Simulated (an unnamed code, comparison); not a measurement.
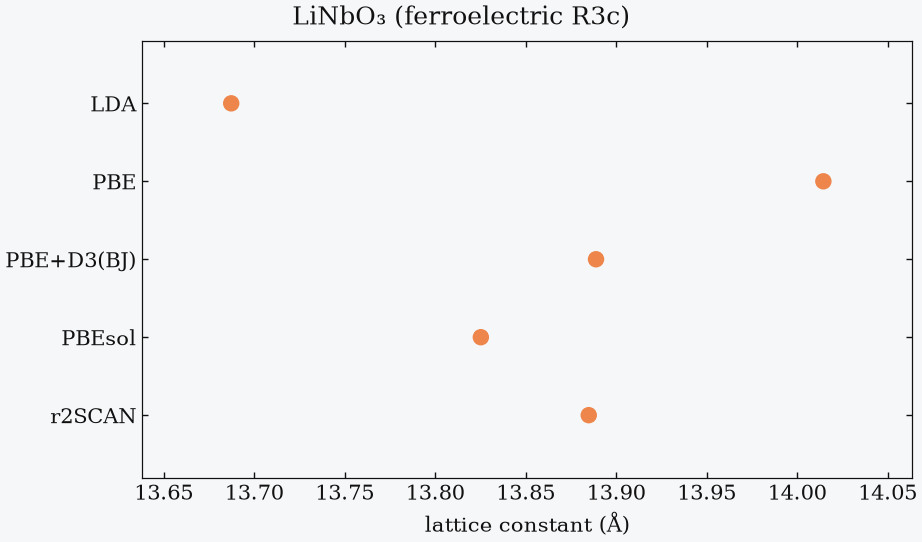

The plot gives the lattice constant c (R3c, standard setting, hexagonal axes) of LiNbO₃ (ferroelectric R3c), space group R3c (No. 161) by several levels of theory; the measured value is left out.

Calculation (unnamed code): density functional and related methods for the ideal system with static nuclei, beside a published experiment.

The measurement: XRD, Rietveld refinement; near-stoichiometric crystal grown by HTTSSG with K2O flux.

Settings: LDA: 420 eV, k mesh 6×6×6, own relaxed cell; PBE: 420 eV, k mesh 6×6×6, own relaxed cell; PBE+D3(BJ): 420 eV, k mesh 6×6×6, own relaxed cell; PBEsol: 420 eV, k mesh 6×6×6, own relaxed cell; r2SCAN: 500 eV, k mesh 6×6×6, own relaxed cell.

Q: Where does the measured value lie?

A: The measured value is 13.8443 Å. Nearest: PBEsol. From nearest to farthest: PBEsol 13.83 (−0.1 %); r2SCAN 13.88 (+0.3 %); PBE+D3(BJ) 13.89 (+0.3 %); LDA 13.69 (−1.1 %); PBE 14.01 (+1.2 %) (values in Å). The measurement lies within the span of the levels: LDA falls short and PBE overshoots, the usual pattern of over- and underbinding.

Note: about the measurement: near-stoichiometric control crystal grown from K2O-containing melt; no uncertainty given; about the measurement and the calculation: same hexagonal axis of the same R3c phase; measured on a near-stoichiometric crystal, computed with static nuclei; runs made as convergence tests (coarser mesh, lower cutoff, thinner slab) are left out here.

Notes kept with the whole set of runs made for this paper; some concern runs or levels that aren't shown here:
- Warning in the output of PBE, cutoff lowered to 240 eV probe on 6×6×6, PBE, cutoff lowered to 240 eV prerelax on 6×6×6, PBE, cutoff lowered to 240 eV relax on 6×6×6, PBE, cutoff lowered to 240 eV tight on 6×6×6: Warning: basis.ecutwfc = 240 eV is below the records' recommended 420 eV, and the density's cutoff is lower with it unless basis.ecutrho_ratio is high enough to keep the records' density cutoff: compare with a run at a higher cutoff
- The levels marked 'coarse k mesh' or 'cutoff lowered' are unconverged on purpose, to show what the saving costs.
- The runs used are flagged as follows: the cutoff lies below the one recommended for the datasets (PBE, cutoff lowered to 240 eV probe on 6×6×6, PBE, cutoff lowered to 240 eV prerelax on 6×6×6, PBE, cutoff lowered to 240 eV relax on 6×6×6, PBE, cutoff lowered to 240 eV tight on 6×6×6).
- Finished on this crystal but giving none of the quantities compared: PBEsol+SOC, G0W0 on PBE, dielectric-dependent PBE0.

Wall time of the runs with 10 atoms in the input, where recorded: PBE single point (3 runs), 3.2 to 31 s each on 1 to 4 threads; PBEsol single point, 8.7 s on 2 threads; LDA cell relaxation, 42 s on 4 threads; PBE+D3(BJ) cell relaxation, 44 s on 4 threads; r2SCAN cell relaxation, 55 s on 4 threads; PBEsol cell relaxation, 1.7 min on 2 threads; PBE cell relaxation (6 runs), 26 s to 3.6 min each on 1 to 4 threads. They ran on various AMD EPYC, Arm Neoverse and Intel Xeon processors. Launch command of the longest: `dft run input.yaml --threads 1 --pin off --max-ram 2560MiB --backend cpu --events-out ev --progress --plain --runs-dir out`. The times give a sense of scale, and aren't a controlled comparison. The hosts were shared, so the times are rough. The unnamed code was a development build.
